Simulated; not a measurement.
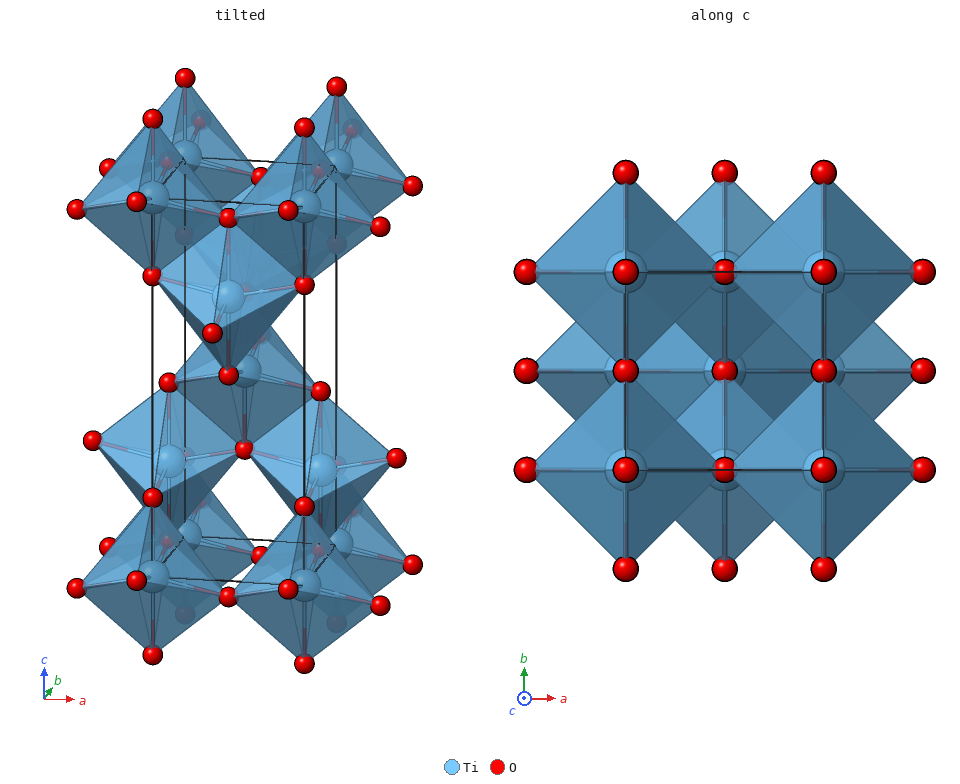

Structure drawing (polyhedral), viewed slightly off an axis and along the c axis. The lines enclose the conventional unit cell; boundary atoms appear with their images. Some neighbours outside the box are added.

TiO₂, anatase, space group I4_1/amd (No. 141), a = 3.778 Å, b = 3.778 Å, c = 9.584 Å, α = 90.00°, β = 90.00°, γ = 90.00°. The structure was taken from a structure listed in the Materials Project. Earlier steps of the study may have refined or changed the cell and positions. The program was used for an electronic-structure calculation on it.

This one geometry was computed with an electronic-structure code (DFT, plane waves, PAW) at three levels of theory: PBE, HSE06 and r2SCAN. It was relaxed beforehand with r2SCAN.

**Which level gives the highest pressure at this volume, and what does that say about its equilibrium volume?**

Highest: PBE (4.7 GPa), which points to the largest equilibrium volume. Lowest, with the smallest volume: HSE06 (-2.6 GPa). Levels within 0.5 GPa of each other can't be told apart.

**How does the band gap change with the level of theory?**

PBE: a gap of 2.15 eV, indirect; r2SCAN: a gap of 2.53 eV, indirect; HSE06: a gap of 3.64 eV, indirect.

**Collect the results in a table.**

| level | cutoff (eV) | k-mesh of the run's cell | gap (eV) | pressure (GPa) |
| --- | --- | --- | --- | --- |
| PBE | 420 | 8×8×8 | 2.15 | 4.7 |
| HSE06 | 420 | 4×4×4 | 3.64 | -2.6 |
| r2SCAN | 500 | 8×8×8 | 2.53 | 0.0 |

Gaps are taken on the k-mesh, the band path or extra points of each run.

Wall time of the runs with 6 atoms in the input: PBE single point, 4.6 s; r2SCAN single point, 15 s; HSE06 single point, 49 s. They ran on 4 threads of Arm Neoverse V2. Launch command: `dft run input.yaml --threads 4 --pin off --max-ram 4608MiB --backend cpu --events-out ev --progress --plain --runs-dir out`. The times give a sense of scale, and aren't a controlled comparison. The hosts were shared with other jobs. The program was a development build.
